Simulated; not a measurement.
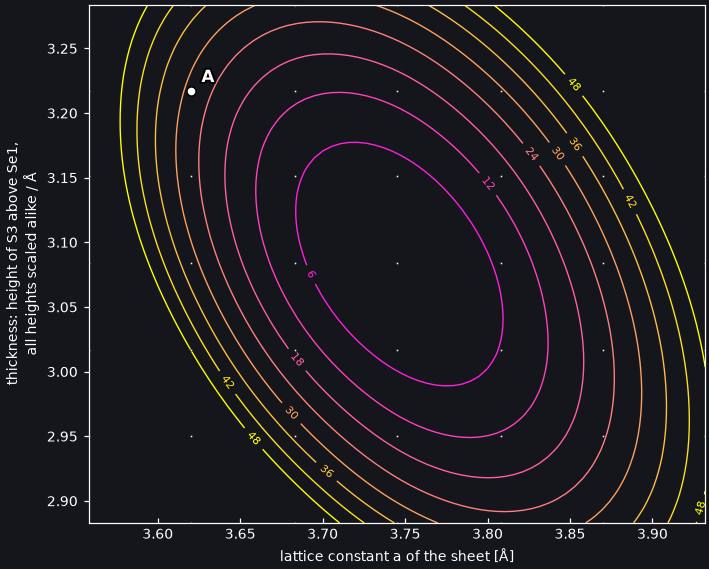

A two-dimensional sheet of SnSeS (3 atoms in the cell). 
- The lattice constant and the thickness of a sheet are varied, nothing relaxed.
- Coordinates scanned: (1) lattice constant a of the sheet (both vectors scaled alike); (2) thickness: height of S3 above Se1, all heights scaled alike.
- The scan uses a 7 × 7 grid.
- Points are written as (first, second).
- Energies: meV/atom, counted from the lowest grid point.
- These are results of DFT PBE+D3(BJ), scalar-relativistic, plane waves, PAW, not measurements. Settings: cutoff 420 eV, k-mesh 9×9×1, gaussian smearing 0.02 eV, no spin polarisation.

The picture shows contour lines labelled in meV/atom (none above 48), dots at the grid points, the point A. Between grid points the surface is interpolated.

> Is A at rest? If not, where is it pushed?

A, at (3.620 Å, 3.217 Å), is not a stationary point. The computed force is 370 meV/atom for each Å towards larger values of the first coordinate and 94 meV/atom for each Å towards smaller values of the second coordinate.

The run behind this (3 atoms in its input) took 9.4 min on one thread of Arm Neoverse V2. Command: `dft run input.yaml --threads 1 --pin off --max-ram 3072MiB --backend cpu --events-out ev --progress --plain --runs-dir out`. The host was shared with other jobs. The program was a development build.
